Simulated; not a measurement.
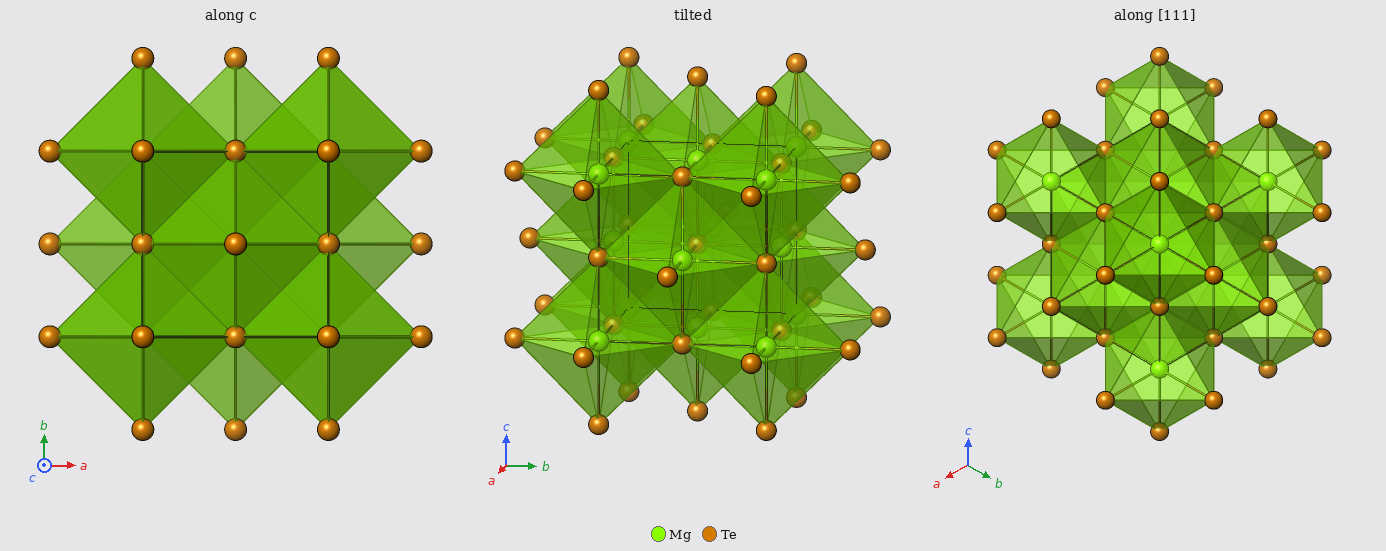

This polyhedral model is shown along the c axis, slightly off an axis and along [111]. The lines enclose the conventional unit cell; boundary atoms appear with their images. Some atoms of the next cells are drawn as well.

Unit-cell dimensions: a = 6.068 Å, b = 6.068 Å, c = 6.068 Å, α = 90.00°, β = 90.00°, γ = 90.00°.

The composition is MgTe.

Lattice type?

Answer. Face-centred cubic.

Describe the environment of the Te atoms.

Answer. Six Mg in an octahedral arrangement at about 3.0 Å.

Give the coordination environment of Mg.

Answer. Each Mg has six Te in an octahedral arrangement at about 3.0 Å.

In how many dimensions do the bonds extend?

Answer. The bonds build a three-dimensional framework.

Starting structure: a structure listed in the Materials Project. The cell was then strained or its atoms displaced on purpose. The program was used for an electronic-structure calculation on it.

Run time: the r2SCAN single point behind this (2 atoms in its input) took 4.9 s of wall time on one thread of Arm Neoverse V1. The host was shared, and the program was a development build.
